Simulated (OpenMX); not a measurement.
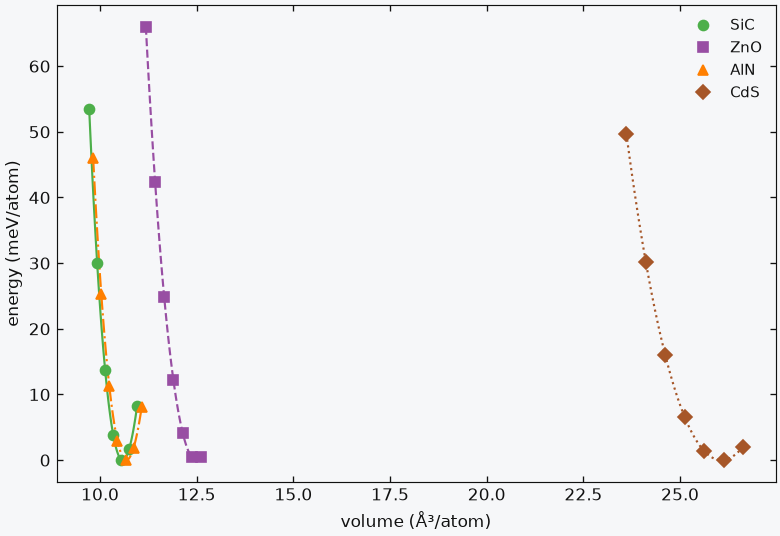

Plotted: energy against volume, with one curve for each compound, for AlN, CdS, SiC and ZnO (all in space group P6_3mc (No. 186)).

Method: DFT in numerical atomic orbitals with pseudopotentials, no spin polarisation; energies at scaled volumes of the given cell, shape and fractions fixed, counted from the fit's minimum, third-order Birch-Murnaghan fit (OpenMX 3.8.5). Level: PBE.

occupations Fermi–Dirac; smearing width 0.05 eV; potentials OpenMX 2013 PBE set.

Settings that differ: SiC: k mesh 11×11×5; ZnO: k mesh 9×9×5; AlN: k mesh 11×11×7; CdS: k mesh 7×7×5.

Tabulate the plotted points.

SiC:
```
volume (Å³/atom)  energy (meV/atom)
            9.72              53.51
            9.93              29.99
           10.13              13.66
           10.34               3.89
           10.55               0.09
           10.75               1.73
           10.96               8.28
```

ZnO:
```
volume (Å³/atom)  energy (meV/atom)
           11.19              66.03
           11.42              42.42
           11.66              24.88
           11.90              12.14
           12.14               4.07
           12.38               0.52
           12.61               0.45
```

AlN:
```
volume (Å³/atom)  energy (meV/atom)
            9.82              45.97
           10.03              25.34
           10.24              11.22
           10.45               2.97
           10.66               0.02
           10.87               1.87
           11.08               8.06
```

CdS:
```
volume (Å³/atom)  energy (meV/atom)
           23.61              49.65
           24.12              30.20
           24.62              15.96
           25.12               6.56
           25.62               1.44
           26.13               0.01
           26.63               2.03
```

Keep in mind: the atomic fractions, and in a volume scan the shape, are frozen while scaling, which makes layered, chain and framework solids too stiff.

Run times: 28 of the runs behind this (PBE single point; inputs of 4 atoms) took 85 s to 2.7 min of wall time each (median 2.1 min), on one thread of various AMD EPYC, Arm Neoverse and Intel Xeon processors. Launch command of the longest: `openmx CdS.dat -nt 1 > CdS.std`. The hosts were shared, so the times are rough.
